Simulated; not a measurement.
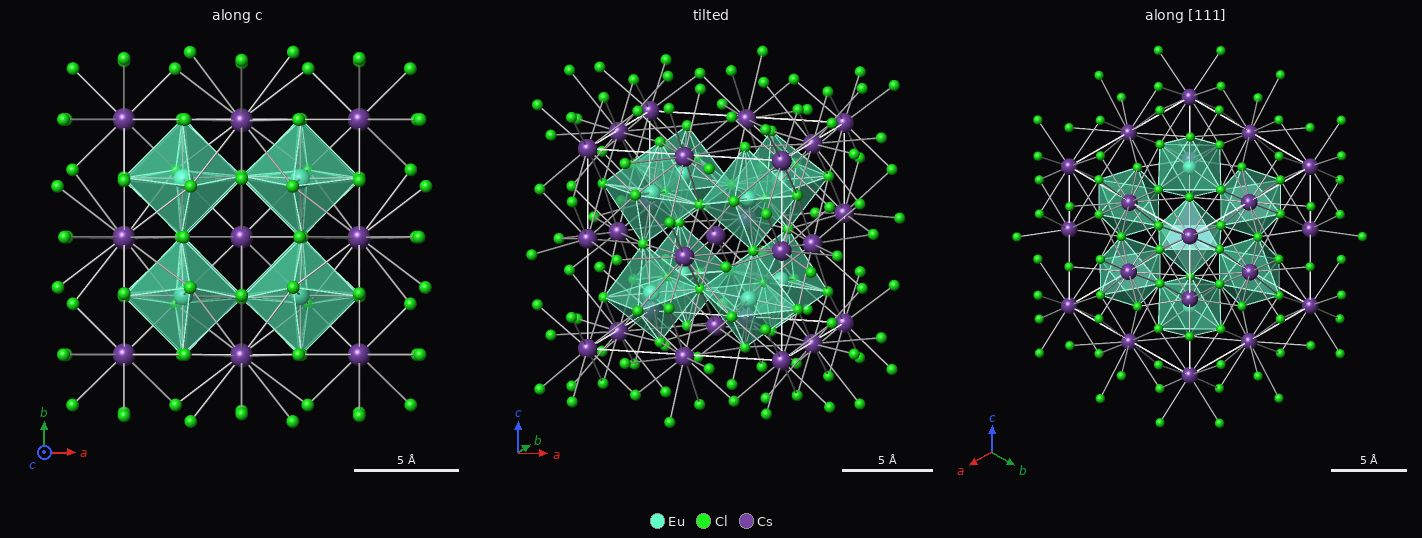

The figure gives a polyhedral picture of the atoms, viewed along the c axis, slightly off an axis and along [111]. The drawn cell (a repeat of the simulation cell) is outlined; an atom on or near a face, edge or corner is repeated at each equivalent position. A few atoms beyond the faces are included.

Bonds shown: Cl–Cs up to 4.50 Å, Cl–Eu up to 3.64 Å (cut-off distances).

The composition is CsEuCl₃.

What lies around Eu?

Each Eu has six Cl in an octahedral arrangement at about 2.9 Å.

Describe the connectivity.

The bonds build a three-dimensional framework.

How are the polyhedra built and linked?

The polyhedra are EuCl6 octahedra; they share corners.

Origin of the cell: an entry, possibly a prediction, of the Crystallography Open Database. The atoms were relaxed in a fixed cell with DFT PBE+U, scalar-relativistic, plane waves, PAW.

Time and hardware: the PBE+U relaxation behind this (20 atoms in its input) needed 66 s of wall time on 8 threads of AMD EPYC 9R45 (Zen 5), with a peak memory of 4.4 GiB. The host was shared, so the time is rough. The program was a development build.
